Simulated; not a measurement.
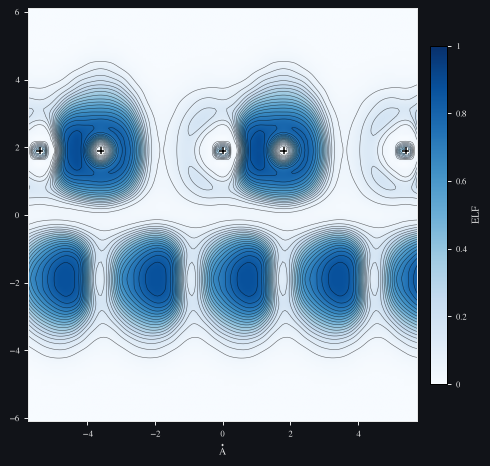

The ELF on a plane through atoms (crosses mark nuclei in the plane).

Theory: DFT PBE+D3(BJ), scalar-relativistic, plane waves, PAW.

Candidates:
A. AlN (slab), a = 3.12 Å, b = 3.12 Å, c = 17.50 Å, α = 90.00°, β = 90.00°, γ = 120.00°. PAW files of the earlier set (soft_1).
B. GeSe (slab), a = 3.96 Å, b = 4.23 Å, c = 22.70 Å, α = 90.00°, β = 90.00°, γ = 90.00°. PAW files of the earlier set (soft_1).
C. Sb (slab), a = 4.07 Å, b = 4.07 Å, c = 28.00 Å, α = 90.00°, β = 90.00°, γ = 120.00°. PAW files of the earlier set (soft_1).

Which candidate gave the map?

Candidate A: AlN on the (110) plane of the calculation cell, a cut from vacuum to vacuum, which holds Al and N. Al–N (1.80 Å): the ELF peaks at about 0.90 in the valence shell of N, 0.7 Å from its nucleus, and is about 0.90 at the midpoint.

Run times: 3 timed runs behind this (inputs of 2 to 8 atoms) took 5 to 22 s of wall time each, on 1 to 2 threads of various AMD EPYC and Intel Xeon processors. The hosts were shared, and the program was a development build.
